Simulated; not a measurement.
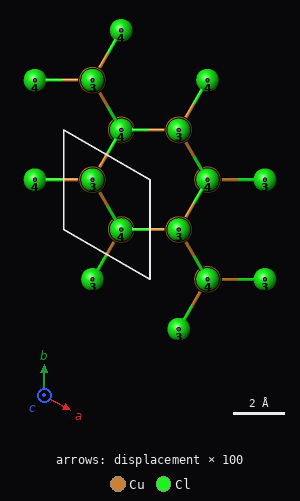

A relaxation of crystalline CuCl (a generated structure, set up in P6_3mc). The starting structure is drawn; purple arrows show the displacements (the part carried along by the change of the cell is left out), magnified 100 times.

Style: ball-and-stick. Shown: the cell of the calculation, repeated 2 × 2 × 1 with one cell outlined, along the c axis.

Theory: DFT PBE, scalar-relativistic, plane waves, PAW; settings changed.

The input:
```yaml
crystal:
  lattice:
    - [3.9215864929, 0.0, 0.0]
    - [-1.9607932464, 3.396193526, 0.0]
    - [0.0, 0.0, 6.4317826632]
  atoms:
    - { symbol: Cu, position: [0.3333333333, 0.6666666667, 0.0002666736] }
    - { symbol: Cu, position: [0.6666666667, 0.3333333333, 0.5002666736] }
    - { symbol: Cl, position: [0.3333333333, 0.6666666667, 0.3747333264] }
    - { symbol: Cl, position: [0.6666666667, 0.3333333333, 0.8747333264] }
basis:
  ecutwfc: "40.4 Ry"
kpoints:
  mp_grid: { grid: [12, 12, 6] }
hamiltonian:
  xc: pbe
scf:
  occupations: { method: gaussian, width: 0.02 }
output:
  forces: true
  eigenvalues: true
  stress: true
relax:
  adjacent_minimum: "off"
  f_tol: 0.01
  max_steps: 60
  cell: { stress_tol: 0.1 }
```

Launched with:
```bash
dft run input.yaml --threads 1 --pin off --max-ram 2560MiB --backend cpu --events-out ev --progress --plain --runs-dir out
```

### What did the optimiser do to the structure, and how much energy did it gain?

The largest moves relative to the cell, 0.016 Å, are those of Cu1, Cu2, Cl3 and Cl4. Cu1 goes along +c. Largest moves by element: Cu 0.016 Å, Cl 0.016 Å. Cell: a = b 3.922 → 3.820 Å (−2.6 %), c 6.432 → 6.318 Å (−1.8 %). Volume −6.8 %. Some distances before and after: Cu1–Cl3 2.408 → 2.333 Å, Cu1–Cl4 2.404 → 2.355 Å. The space group stays P6_3mc (No. 186). After 5 accepted moves (6 points after the start) the energy has fallen by 14.0 meV per atom. Largest force component: 0.012 eV/Å at the start, 0.00069 eV/Å at the end. The pressure goes from −2.83 to 0.00 GPa. The SCF was repeated once at an unchanged geometry on a basis and grid sized afresh for the cell, which shifted the energy by less than 0.05 meV per atom at most.

The run behind this (4 atoms in its input) took 2.8 min on one thread of Intel Xeon Platinum 8259CL (Skylake/Cascade Lake), with a peak memory of 0.58 GiB. The host was shared, and the program was a development build.
